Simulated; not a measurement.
Geometry relaxation of BiTe

BiTe (2 atoms in the cell), computed with DFT r2SCAN, scalar-relativistic, plane waves, PAW, no spin polarisation.

The structure derives from an entry of the Crystallography Open Database.

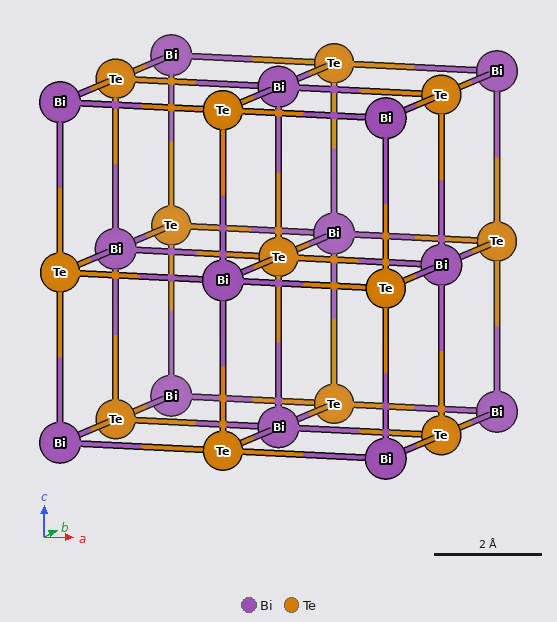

Figure 1. The structure as given in the input (ball-and-stick view of the cell 4 times as large as that of the calculation, set on its symmetry axes, seen slightly off an axis). Near neighbours in the crystal (not all of them lie inside the picture): Bi has 6 Te at 3.23 to 3.24 Å; Te has 6 Bi at 3.23 to 3.24 Å.

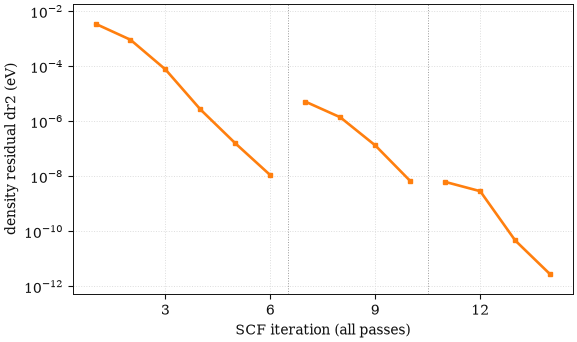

Figure 2. Convergence of the self-consistent field: density residual dr2 against the SCF iteration. The dotted lines part the SCF passes of the relaxation: geometry steps, rejected trials and re-solves on a re-selected basis. The passes take 6, 4 and 4 iterations.

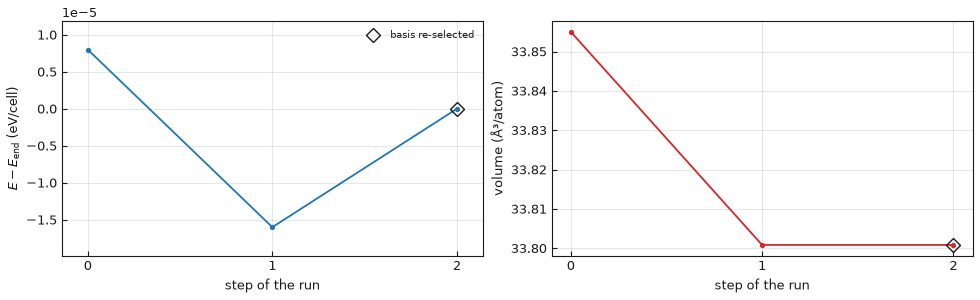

Figure 3. Progress of the relaxation, step by step (the first geometry is step 0 here and step 1 in the log). No atom moves by more than 0.005 Å relative to the cell. The volume changes by −0.2 %, with a = b = c 6.470 → 6.467 Å (−0.1 %). The space group stays Fm-3m (No. 225). After 1 geometry step the energy has fallen by next to nothing (0.0 meV per cell of the calculation). All forces vanish by symmetry, so only the cell relaxes. Pressure: −0.05 GPa at the start and 0.03 GPa at the end. A last SCF at the same geometry on a re-selected plane-wave basis shifts the energy by +0.0 meV per cell of the calculation.

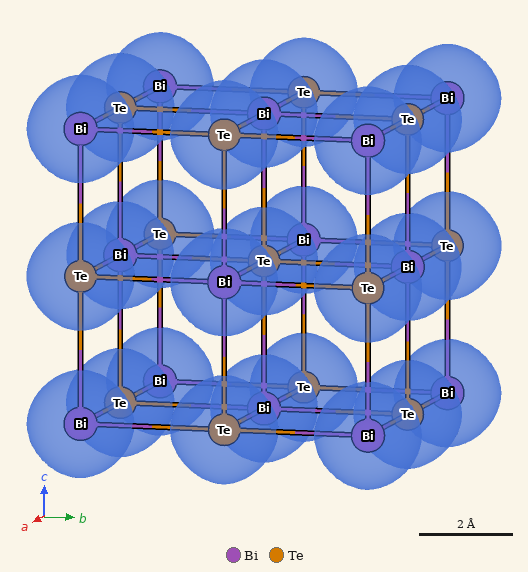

Figure 4. Isosurface of the valence electron density at 0.4 e/Å³ (blue), seen slightly off an axis. Sticks mark near contacts. The outline is the cell set on symmetry axes. At this value the density breaks into separate islands; it holds about 75 % of the electrons treated as valence (semicore included). It is pinched off along the Bi–Te (3.23 Å) contacts. On the grid the lowest density along these lines, outside the cores, is 0.22 e/Å³ (Bi–Te, 3.23 Å). In a PAW calculation such maps are meaningful between the atoms, not at the nuclei.

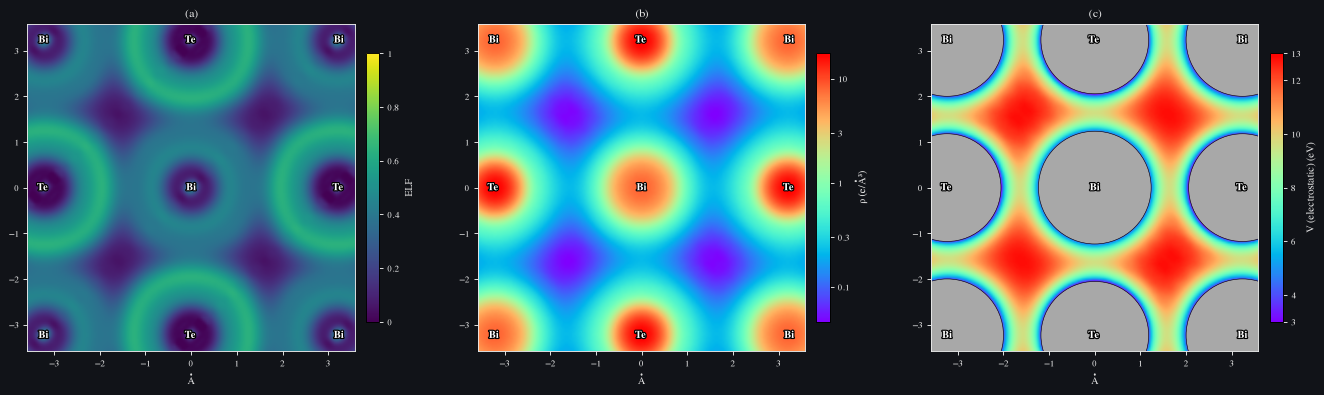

Figure 5. (a) electron localisation function; (b) valence charge density (pseudo); (c) electrostatic potential (local pseudopotential plus Hartree) felt by an electron on the (001) plane of the conventional cell. Grey discs, where drawn, cover atomic cores. The section cuts through Bi and Te sites. Bi–Te (3.23 Å): ρ at the midpoint is about 0.22 e/Å³; the ELF peaks at about 0.65 in the valence shell of Te, 1.3 Å from its nucleus, and drops to about 0.40 between the two atoms. Away from the nuclei the density in this plane falls to 0.05 e/Å³ at its lowest. The strong features right at Bi lie inside the PAW spheres (semicore, d or f shells) and say nothing about bonding. Outside the cores the potential energy rises away from the atoms and is highest about 2.3 Å from the nearest atoms; outside the discs it spans about 9 eV, and its zero is arbitrary.

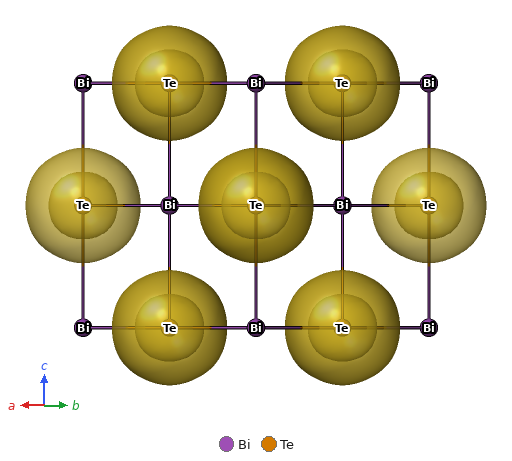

Figure 6. Isosurface of the ELF at 0.5 (yellow), seen along [110]. Only the valence region is drawn (cores and ρ < 0.01 e/Å³ removed). Sticks mark near contacts. The outline is the cell set on symmetry axes. Values along some short contacts: Bi–Te (3.23 Å): the ELF peaks at about 0.65 in the valence shell of Te, 1.3 Å from its nucleus, and drops to about 0.40 between the two atoms.

The input and output of the run follow.

## Input file
```yaml
crystal:
  lattice:
    - [0.0, 3.235, 3.235]
    - [3.235, 0.0, 3.235]
    - [3.235, 3.235, 0.0]
  atoms:
    - { symbol: Bi, position: [0.0, 0.0, 0.0] }
    - { symbol: Te, position: [0.5, 0.5, 0.5] }
basis:
  ecutwfc: 500
kpoints:
  mp_grid: { grid: [12, 12, 12] }
hamiltonian:
  xc: r2scan
scf:
  occupations: { method: gaussian, width: 0.1 }
output:
  forces: true
  stress: true
  eigenvalues: true
  write_density: true
  write_potential: true
  elf: true
  volumetric_format: npy
relax:
  adjacent_minimum: "off"
  f_tol: 0.005
  max_steps: 80
  cell: { stress_tol: 0.05 }
```

Run as:
```bash
dft run input.yaml --threads 1 --pin off --max-ram 2560MiB --backend cpu --events-out ev --progress --plain --runs-dir out
```

## What the program printed
```
Engine: dft, x86_64-unknown-linux-gnu
Pseudopotentials: kind: paw
Pseudopotential: Bi, paw, valence charge 15, recommended cutoff 500 eV (meta_gga), Bi.paw
Pseudopotential: Te, paw, valence charge 16, recommended cutoff 500 eV (meta_gga), Te.paw
Functional definition: r2SCAN
  parameter k0 = 0.174
  parameter k1 = 0.065
  parameter a1 = 4.9479
  exchange = r2scan_x(k0 = k0, k1 = k1, a1 = a1)
  correlation = r2scan_c
Crystal: 2 atoms, lattice volume = 67.710 Å³
Basis set: ecut = 500 eV, 1759 PW (Γ), exchange–correlation on 144×144×144 points (64 copies of the dense FFT grid, shifted against one another)
Bands: 20, of which v1, the nominal top of the filled ones, is band 16 counted from 1 (15 counted from 0)
Symmetry: 48 space group operations
Space group: Fm-3m (ITA 225), of the structure as read, at distance tolerance 4.1e-5 Å
k-points: 72 of 1728
Non-local potential: Bi, projectors of the file, l = 0: 2, l = 1: 2, l = 2: 2, l = 3: 2
Non-local potential: Te, projectors of the file, l = 0: 2, l = 1: 2, l = 2: 2, l = 3: 2
PAW form: soft (Blöchl's): semilocal exchange-correlation on the pseudo side does not see the compensation charge
PAW frozen core: Bi, regenerated for the run's functional (the file was generated under x = pbe(κ = 0.804, μ = 0.2195149727645171), c = pbe(β = 0.06672455060314922))
PAW frozen core: Te, regenerated for the run's functional (the file was generated under x = pbe(κ = 0.804, μ = 0.2195149727645171), c = pbe(β = 0.06672455060314922))
PAW one-centre angular grid: Bi, 590 points (default); XC on 160 Gauss nodes
PAW one-centre angular grid: Te, 590 points (default); XC on 160 Gauss nodes
Initial density: superposition of atomic densities (neutral atoms: chi_scale 0, normalization atom), corrected by the library's trained network
Initial wavefunctions: pseudopotential atomic-orbital guess
Functional: x = r2scan, c = r2scan; τ floored in thin density (d = 2e-4 eV/Å³)
SCF iter   1: F=—  HF=-19405.982691 eV  |F-HF|=—  |Δ(HF+E_count)|=         —  Δρ=2.62e-3  dr2=3.51e-3  dr2_τ=5.55e-4  ethr=1.77e-3  ⟨swp⟩=6.4  Hψ=7890  notcnv=0
preconditioner: auto → LDOS  [metal: Δε(μ)=0.034 eV  Ē_g=9.984 eV  σ=0.100 eV  W_gap=0.18  n_scr=14 (ndim 8)  ℏωp=15.0 eV  f_vac=0.012  D(μ)=1.09/eV (n_scr^D=8)  β→1.0]
SCF iter   2: F=—  HF=-19405.990715 eV  |F-HF|=—  |Δ(HF+E_count)|=   8.02e-3  Δρ=1.07e-3  dr2=9.21e-4  dr2_τ=9.08e-6  ethr=1.13e-5  ⟨swp⟩=2.1  Hψ=3082  notcnv=0  defer=35
SCF iter   3: F=—  HF=-19405.990537 eV  |F-HF|=—  |Δ(HF+E_count)|=   1.77e-4  Δρ=3.29e-4  dr2=7.68e-5  dr2_τ=9.18e-7  ethr=2.97e-6  ⟨swp⟩=2.0  Hψ=2168  notcnv=0  defer=35
SCF iter   4: F=—  HF=-19405.990559 eV  |F-HF|=—  |Δ(HF+E_count)|=   2.18e-5  Δρ=5.59e-5  dr2=2.70e-6  dr2_τ=1.11e-7  ethr=2.48e-7  ⟨swp⟩=2.0  Hψ=2167  notcnv=0  defer=35
SCF iter   5: F=—  HF=-19405.990561 eV  |F-HF|=—  |Δ(HF+E_count)|=   1.50e-6  Δρ=1.64e-5  dr2=1.58e-7  dr2_τ=6.22e-9  ethr=8.70e-9  ⟨swp⟩=2.0  Hψ=2525  notcnv=0  defer=35
SCF iter   6: F=-19405.990561 eV  HF=-19405.990561 eV  |F-HF|=5.13e-9  |Δ(HF+E_count)|=   6.22e-9  Δρ=3.21e-6  dr2=1.10e-8  dr2_τ=2.90e-10  ethr=3.23e-10  ⟨swp⟩=13.0  Hψ=12860  notcnv=0
SCF 1 converged in 6 iterations: F = -19405.990561 eV  dr2 = 1.10e-8
  greatest PAW one-centre occupation: 0.997 electrons in one spin orbital (limit 2), on the Te atom at site 1 (counted from 0), in its partial waves of l = 2
relax step   1: F+E_penalty+E_count = -19405.99056070 eV  Δ(F+E_penalty+E_count) = +0.000e0 eV  max|allowed force component| = 2.439e-29 eV/Å  Δτ_max = 0.0000 Å  P = -0.053 GPa  Ω = 67.710 Å³  (6 SCF iters, dr2 threshold 1.00e-7 eV, accepted)
Crystal: 2 atoms, lattice volume = 67.602 Å³
Initial density: handed on by an earlier stage of this run
Initial wavefunctions: those handed on with the density
iter 1 solved again at ethr=2.14e-8 eV; its pass at ethr=3.10e-3 eV (dr2=6.62e-6 eV) is discarded
SCF iter   1: F=—  HF=-19405.990531 eV  |F-HF|=—  |Δ(HF+E_count)|=         —  Δρ=5.38e-5  dr2=5.20e-6  dr2_τ=2.07e-5  ethr=2.14e-8  ⟨swp⟩=3.0  Hψ=8871  notcnv=0
preconditioner: auto → LDOS  [metal: Δε(μ)=0.032 eV  Ē_g=9.985 eV  σ=0.100 eV  W_gap=0.18  n_scr=14 (ndim 8)  ℏωp=15.0 eV  f_vac=0.013  D(μ)=1.10/eV (n_scr^D=8)  β→1.0]
SCF iter   2: F=—  HF=-19405.990585 eV  |F-HF|=—  |Δ(HF+E_count)|=   5.36e-5  Δρ=2.85e-5  dr2=1.40e-6  dr2_τ=4.75e-8  ethr=1.68e-8  ⟨swp⟩=2.3  Hψ=2177  notcnv=0
SCF iter   3: F=—  HF=-19405.990584 eV  |F-HF|=—  |Δ(HF+E_count)|=   1.81e-7  Δρ=1.00e-5  dr2=1.33e-7  dr2_τ=1.23e-9  ethr=4.52e-9  ⟨swp⟩=2.0  Hψ=1743  notcnv=0
SCF iter   4: F=-19405.990585 eV  HF=-19405.990585 eV  |F-HF|=4.50e-9  |Δ(HF+E_count)|=   2.42e-8  Δρ=3.96e-6  dr2=6.77e-9  dr2_τ=2.38e-10  ethr=2.31e-11  ⟨swp⟩=8.3  Hψ=10805  notcnv=0
SCF 2 converged in 4 iterations: F = -19405.990585 eV  dr2 = 6.77e-9
relax step   2: F+E_penalty+E_count = -19405.99058450 eV  Δ(F+E_penalty+E_count) = -2.380e-5 eV  max|allowed force component| = 7.823e-30 eV/Å  Δτ_max = 0.0000 Å  P = +0.028 GPa  Ω = 67.602 Å³  energy of the carried Pulay correction = +1.529e-5 eV  (4 SCF iters, dr2 threshold 7.15e-9 eV, accepted)
Initial wavefunctions: pseudopotential atomic-orbital guess (no wavefunctions were taken with the density)
iter 1 solved again at ethr=5.44e-8 eV; its pass at ethr=3.10e-3 eV (dr2=1.69e-5 eV) is discarded
SCF iter   1: F=—  HF=-19405.990567 eV  |F-HF|=—  |Δ(HF+E_count)|=         —  Δρ=3.90e-6  dr2=6.29e-9  dr2_τ=1.47e-9  ethr=5.44e-8  ⟨swp⟩=3.8  Hψ=12653  notcnv=0
preconditioner: auto → LDOS  [metal: Δε(μ)=0.032 eV  Ē_g=9.983 eV  σ=0.100 eV  W_gap=0.18  n_scr=14 (ndim 8)  ℏωp=15.0 eV  f_vac=0.013  D(μ)=1.10/eV (n_scr^D=8)  β→1.0]
SCF iter   2: F=—  HF=-19405.990569 eV  |F-HF|=—  |Δ(HF+E_count)|=   2.05e-6  Δρ=1.95e-6  dr2=2.89e-9  dr2_τ=2.85e-11  ethr=2.03e-11  ⟨swp⟩=3.3  Hψ=3380  notcnv=0
SCF iter   3: F=—  HF=-19405.990569 eV  |F-HF|=—  |Δ(HF+E_count)|=   1.48e-9  Δρ=2.90e-7  dr2=4.69e-11  dr2_τ=4.42e-12  ethr=9.34e-12  ⟨swp⟩=2.0  Hψ=2211  notcnv=0
SCF iter   4: F=-19405.990569 eV  HF=-19405.990569 eV  |F-HF|=7.28e-12  |Δ(HF+E_count)|=  2.55e-11  Δρ=5.51e-8  dr2=2.76e-12  dr2_τ=1.85e-13  ethr=1.00e-12  ⟨swp⟩=8.3  Hψ=8395  notcnv=0
SCF 3 converged in 4 iterations: F = -19405.990569 eV  dr2 = 2.76e-12
relax step   3: F+E_penalty+E_count = -19405.99056863 eV  Δ(F+E_penalty+E_count) = +1.587e-5 eV  max|allowed force component| = 1.236e-29 eV/Å  Δτ_max = 0.0000 Å  P = +0.028 GPa  Ω = 67.602 Å³  stress off target by 2.82e-2 GPa  SCF on the basis re-selected at this cell (its energy is not comparable with the rows above)  (4 SCF iters)
basis re-selected at this cell: Δ(F+E_penalty+E_count) = +1.587e-5 eV, ΔP = -0.000 GPa vs the last step (what re-selecting the basis moved, of the pressure what is left beyond the Pulay correction that the steps carried, after the strain that the cell walked since its last selection, with what the two solves' SCF thresholds leave and, on support functions, any second-order correction that the steps lacked; it is no measure of the basis error at this ecutwfc). This SCF's stress stands 2.82e-2 GPa from its target on what of the cell is left free (relax.cell.stress_tol is 5.00e-2 GPa) and its largest allowed force component is 1.24e-29 eV/Å (relax.f_tol is 5.00e-3 eV/Å): within both
SCF converged after 4 iterations
Free energy (F): -19405.990569 eV
Harris-Foulkes:  -19405.990569 eV  (|F-HF|=7.28e-12)
Internal energy: -19405.985081 eV  (E = F + TS)
E sigma→0 (E₀):  -19405.987825 eV
Entropy (-TS):   -0.005488 eV (-2.744 meV/atom)
Fermi energy:    9.799111 eV
--- Per-component energies (eV) ---
  E_band       = -386.375282
  E_kinetic    = 480.342463
  E_local      = -2759.826682  (includes V_loc(G=0)·N_el)
  E_nonlocal   = 251.203654
  E_hartree    = 1289.410629
  E_xc         = -255.679481
  E_vxc        = -267.759946  (∫ρ·V_xc dr)
  E_paw        = -15374.819327  (= ΣΔE_a)
  E_vpaw       = -686.833075  (= ΣTr[D̂ρ^β])
  E_aug_tail   = -0.000281  (compensation charges beyond the density's cutoff)
  E_vtau       = 17.677379  (kinetic-family band-sum trace: ∫τ·v_τ [+ j·A + Jᵃ·Aᵃ] dr)
  E_ewald      = -3037.776458
  E_core_change = 1.160403  (= ΣΔE_core)
  E_smearing   = -0.005488  (= −TS)
  E_closure    = 0.000000  (closes the sum)
  Σ components = -19405.990569   (vs F -19405.990569, Δ=0.00e0)
--- Forces (eV/Å), atoms counted from 1 ---
  atom   1  Bi    -0.00000000     0.00000000     0.00000000
  atom   2  Te     0.00000000     0.00000000    -0.00000000
  max |Σ_I F_I| component: 2.16e-29 eV/Å
--- Stress (GPa, compression-positive) ---
        0.028170      -0.000000       0.000000
       -0.000000       0.028170       0.000000
       -0.000000      -0.000000       0.028170
  P = ⅓ Tr σ = 0.0282 GPa (0.282 kbar)
--- Band table (eV; the first three rows and the last of 72) ---
  k-point 0: bands = ["-28.4605", "-28.4605", "-28.4576", "-28.4576", "-28.4576", "-14.2097", "-14.2097", "-14.2066", "-14.2066", "-14.2066", "-4.3671", "1.5069", "6.9818", "6.9818", "6.9818", "12.0370", "12.0370", "12.0370", "14.8080", "14.8080"]
  k-point 1: bands = ["-28.4605", "-28.4605", "-28.4576", "-28.4576", "-28.4576", "-14.2100", "-14.2100", "-14.2064", "-14.2062", "-14.2062", "-4.3012", "1.3252", "7.0048", "7.0048", "7.0712", "11.7437", "11.7671", "11.7671", "14.7034", "14.9385"]
  k-point 2: bands = ["-28.4604", "-28.4604", "-28.4576", "-28.4575", "-28.4575", "-14.2112", "-14.2112", "-14.2061", "-14.2050", "-14.2050", "-4.1047", "0.8374", "7.0763", "7.0763", "7.2903", "11.0991", "11.1485", "11.1485", "14.6782", "15.3180"]
  k-point 71: bands = ["-28.4606", "-28.4601", "-28.4573", "-28.4573", "-28.4567", "-14.2218", "-14.2105", "-14.2031", "-14.2031", "-14.1957", "-1.9184", "-1.5023", "4.5160", "4.5160", "8.0616", "9.5393", "13.9715", "13.9715", "15.2692", "15.2692"]
--- Relaxed structure (2 steps of the walk, 2 accepted, 1 SCFs on fresh bases) ---
  F+E_penalty+E_count = -19405.99056863 eV   max|allowed force component| = 1.236e-29 eV/Å   (the final SCF, on the basis selected at the relaxed cell)
  cell:  # Å, volume = 67.6017 Å³
    - [1.2738430082238975e-34, 3.2332740448394475, 3.2332740448394475]
    - [3.2332740448394475, 6.369215041119488e-35, 3.2332740448394475]
    - [3.2332740448394475, 3.2332740448394475, -1.2738430082238982e-35]
  atoms:
    - { symbol: Bi, position: [3.6821255296236518e-37, 7.751843220260318e-38, -6.589066737221272e-37] }
    - { symbol: Te, position: [0.5, 0.5, 0.5] }
```

## Trajectory as extended XYZ (Å, eV, eV/Å), 3 frames, from step=1 to step=3
```
2
Lattice="0.0000 3.2350 3.2350 3.2350 0.0000 3.2350 3.2350 3.2350 0.0000" Properties=species:S:1:pos:R:3:forces:R:3 step=1 energy=-19405.99056 pressure_GPa=-0.05
Bi    0.0000    0.0000    0.0000    0.0000   0.0000   0.0000
Te    3.2350    3.2350    3.2350    0.0000   0.0000   0.0000
2
Lattice="0.0000 3.2333 3.2333 3.2333 0.0000 3.2333 3.2333 3.2333 0.0000" Properties=species:S:1:pos:R:3:forces:R:3 step=2 energy=-19405.99058 pressure_GPa=0.03
Bi    0.0000    0.0000    0.0000    0.0000   0.0000   0.0000
Te    3.2333    3.2333    3.2333    0.0000   0.0000   0.0000
2
Lattice="0.0000 3.2333 3.2333 3.2333 0.0000 3.2333 3.2333 3.2333 0.0000" Properties=species:S:1:pos:R:3:forces:R:3 step=3 energy=-19405.99057 pressure_GPa=0.03
Bi    0.0000    0.0000    0.0000    0.0000   0.0000   0.0000
Te    3.2333    3.2333    3.2333    0.0000   0.0000   0.0000
```

## Results in brief

- outcome: converged
- space group (tolerance 0.01 Å): Fm-3m (225)
- electrons treated: 31
- free energy: −19405.9906 eV
- Fermi energy: 9.799 eV
- gap on the k-point mesh: none (metallic)
- pressure: 0.03 GPa
- final volume: 67.60 Å³
- largest force (length of the vector) at the end: under 0.001 eV/Å
- final cell: a = 4.573 Å, b = 4.573 Å, c = 4.573 Å, α = 60.00°, β = 60.00°, γ = 60.00°
- hardware: 1 thread of Intel Xeon @ 2.70GHz, 189 GiB of memory available, shared host
- wall time: 31 s
- peak memory: 0.67 GiB

## Remarks

Spin–orbit coupling is left out, which matters for Bi.
